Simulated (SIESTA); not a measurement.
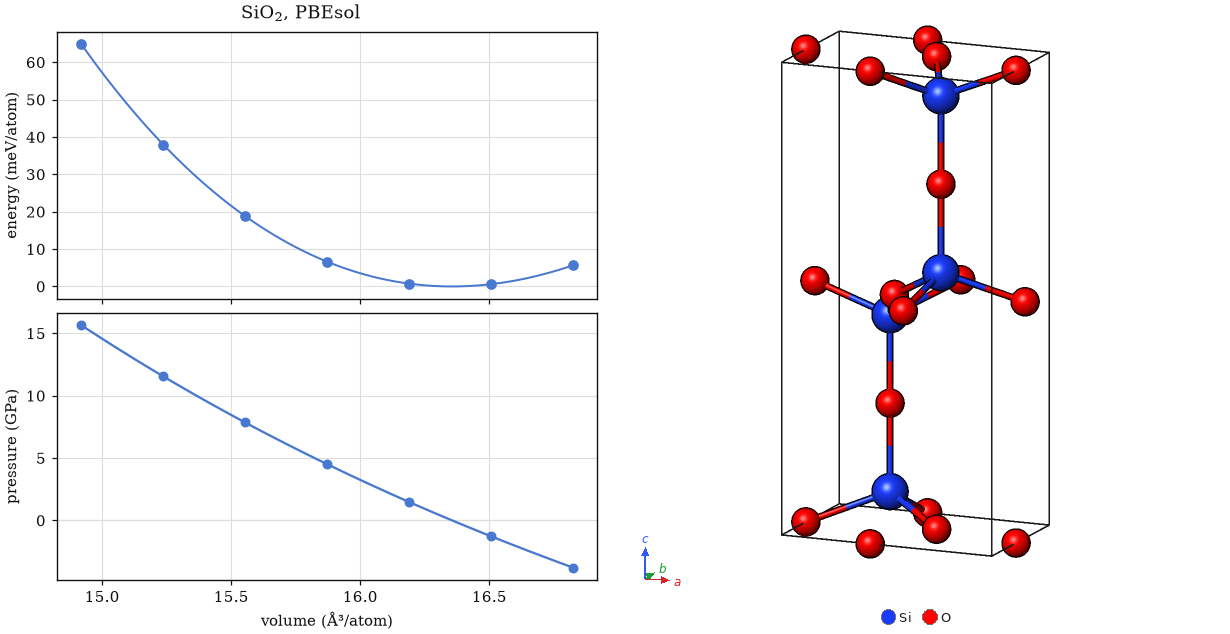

The figure shows the energy and pressure against volume for SiO₂, space group P6_322 (No. 182). The conventional cell is drawn beside the plot.

The given structure:
```
CELL_PARAMETERS angstrom
5.06907 0.00000 0.00000
-2.53454 4.38995 0.00000
0.00000 0.00000 8.55849
ATOMIC_POSITIONS crystal
Si 0.33333 0.66667 0.43713
Si 0.33333 0.66667 0.06287
Si 0.66667 0.33333 0.56287
Si 0.66667 0.33333 0.93713
O 0.42126 0.00000 0.00000
O 0.33333 0.66667 0.25000
O 0.66667 0.33333 0.75000
O 0.00000 0.57874 0.50000
O 0.57874 0.57874 0.00000
O 0.57874 0.00000 0.50000
O 0.42126 0.42126 0.50000
O 0.00000 0.42126 0.00000
```

Calculation (SIESTA 5.4.2): DFT in numerical atomic orbitals with pseudopotentials, no spin polarisation; energies at scaled volumes of the given cell, shape and fractions fixed, counted from the fit's minimum, third-order Birch-Murnaghan fit. Level: PBEsol.

- k mesh: 4×4×2
- occupations: Fermi–Dirac
- smearing width: 0.05 eV
- potentials: PseudoDojo 0.4 standard, converted to PSML, two zetas on semicore shells
- program settings: basis DZP, mesh cutoff 800 Ry

Question: What equilibrium volume and bulk modulus follow from the curve?

Answer: A third-order Birch–Murnaghan fit gives V0 = 16.36 Å³/atom, B0 = 141 GPa and B′ = 4.0.

Question: How does the pressure vary with volume?

Answer: It falls from 15.65 GPa at volume 14.92 Å³/atom to −3.78 GPa at 16.82 Å³/atom, and changes sign near 16.36 Å³/atom.

Limits of the calculation: mulliken charges mean little with such far-reaching orbitals; the atomic fractions, and in a volume scan the shape, are frozen while scaling, which makes layered, chain and framework solids too stiff.

A run of the PBEsol equation of state behind this (12 atoms in its input) took 49 min of wall time on one thread of Intel Xeon at 2.5 GHz (Skylake/Cascade Lake). The host was shared with other jobs, which can slow a run.
